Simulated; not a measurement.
System: SnO₂.

The calculation's input:

```
crystal:
  lattice:
    - [0.0, 4.4365685753, 4.4365685753]
    - [4.4365685753, 0.0, 4.4365685753]
    - [4.4365685753, 4.4365685753, 0.0]
  atoms:
    - { symbol: Sn, position: [0.125, 0.125, 0.625] }
    - { symbol: Sn, position: [0.625, 0.125, 0.125] }
    - { symbol: Sn, position: [0.125, 0.625, 0.125] }
    - { symbol: Sn, position: [0.125, 0.125, 0.125] }
    - { symbol: O, position: [0.8912079885, 0.8912079885, 0.8912079885] }
    - { symbol: O, position: [0.8912079885, 0.3263760345, 0.8912079885] }
    - { symbol: O, position: [0.8912079885, 0.8912079885, 0.3263760345] }
    - { symbol: O, position: [0.3263760345, 0.8912079885, 0.8912079885] }
    - { symbol: O, position: [0.9236239655, 0.3587920115, 0.3587920115] }
    - { symbol: O, position: [0.3587920115, 0.3587920115, 0.9236239655] }
    - { symbol: O, position: [0.3587920115, 0.9236239655, 0.3587920115] }
    - { symbol: O, position: [0.3587920115, 0.3587920115, 0.3587920115] }
basis:
  ecutwfc: 420
kpoints:
  mp_grid: { grid: [6, 6, 6] }
hamiltonian:
  xc: lda
  pseudopotentials: { kind: paw, paw: { folder: soft_1 } }
scf:
  occupations: { method: gaussian, width: 0.02 }
output:
  forces: true
  stress: true
  eigenvalues: true
  write_density: true
  write_potential: true
  elf: true
  volumetric_format: npy
relax:
  adjacent_minimum: "off"
  f_tol: 0.005
  max_steps: 80
  cell: { stress_tol: 0.05 }
```

Command:

```sh
dft run input.yaml --threads 4 --pin off --max-ram 8192MiB --backend cpu --events-out ev --progress --plain --runs-dir out
```

Below, planes, directions and counts refer to the conventional cell (a = 8.86 Å, b = 8.86 Å, c = 8.86 Å, α = 90.00°, β = 90.00°, γ = 90.00°).

The fields are those of the relaxed geometry.

Space group Fd-3m; a cell that goes back to a database of computed crystals (as listed there, or changed since), not necessarily the ambient phase; PAW files of the earlier set (soft_1).

These are results of DFT LDA, scalar-relativistic, plane waves, PAW, not measurements.

**Predict the valence pseudo-density and electron localisation function between the atoms.**

Sn–O (2.08 Å): the density is about 0.63 e/Å³ at the midpoint; the ELF peaks at about 0.80 in the valence shell of O, 0.6 Å from its nucleus, and is about 0.30 at the midpoint: no localised pair shows between them.

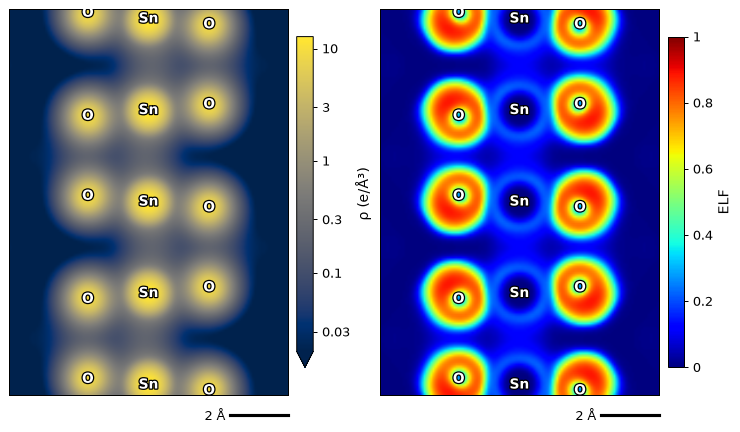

Computed valence pseudo-density and electron localisation function on the (110) plane of the conventional cell, in this order. 

Core electrons are frozen (PAW), and the valence fields are smoothed inside the atomic spheres.

Timing: the LDA cell relaxation behind this (12 atoms in its input) took 11 s (wall time) on 4 threads of AMD EPYC 7R43 (Zen 3), with a peak memory of 0.64 GiB. The host was shared, and the program was a development build.
